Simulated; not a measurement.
Given this structure:

```
Cu
1.0
     3.20831    0.00000    0.00000
     0.00000    3.61500    0.00000
     0.00000    0.00000    4.02169
Cu
4
Direct
  0.00000 0.00000 0.00000
  0.00000 0.50000 0.50000
  0.50000 0.00000 0.50000
  0.50000 0.50000 0.00000
```

### What does this file describe?

The element is copper. It is face-centred orthorhombic, space group Fmmm (No. 69). The cell holds four atoms.

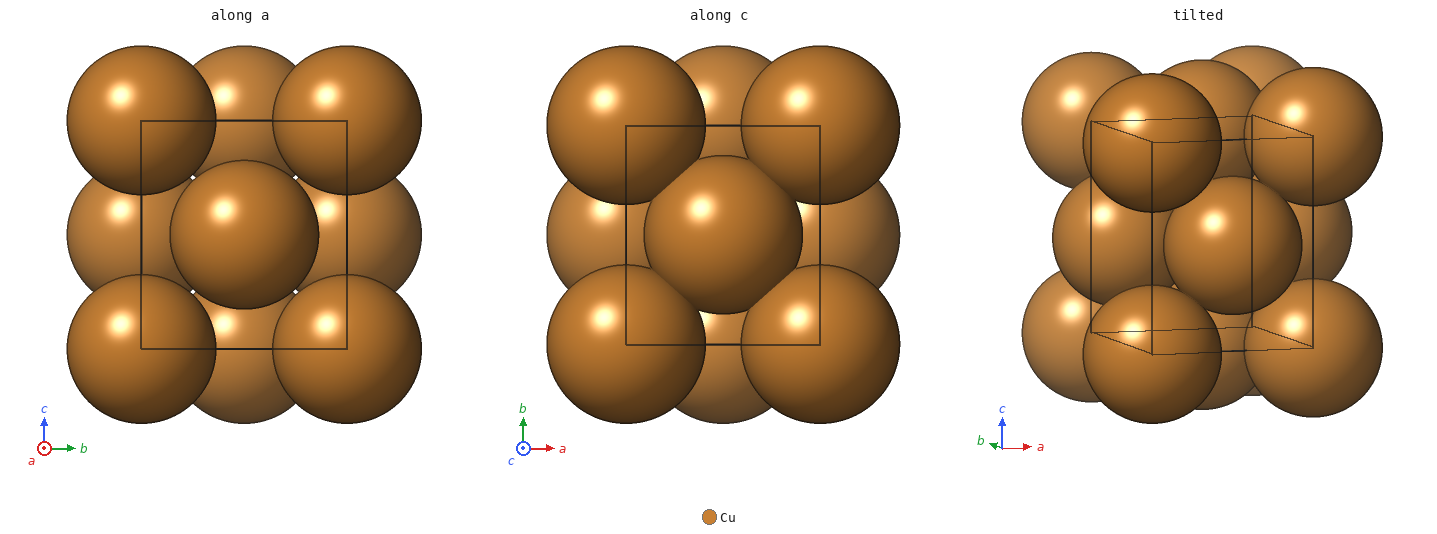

Structure drawing (space-filling), viewed along the a axis, along the c axis and slightly off an axis. The edges of the conventional unit cell are marked.

The structure comes from a structure as deposited in the Crystallography Open Database. The cell was then strained or its atoms displaced on purpose. An electronic-structure calculation with the program was run on it.

The PBEsol single point behind this took 17 s of wall time on one thread of Arm Neoverse V2, with a peak memory of 0.5 GiB. The host was shared, so the time is rough. The program was a development build.
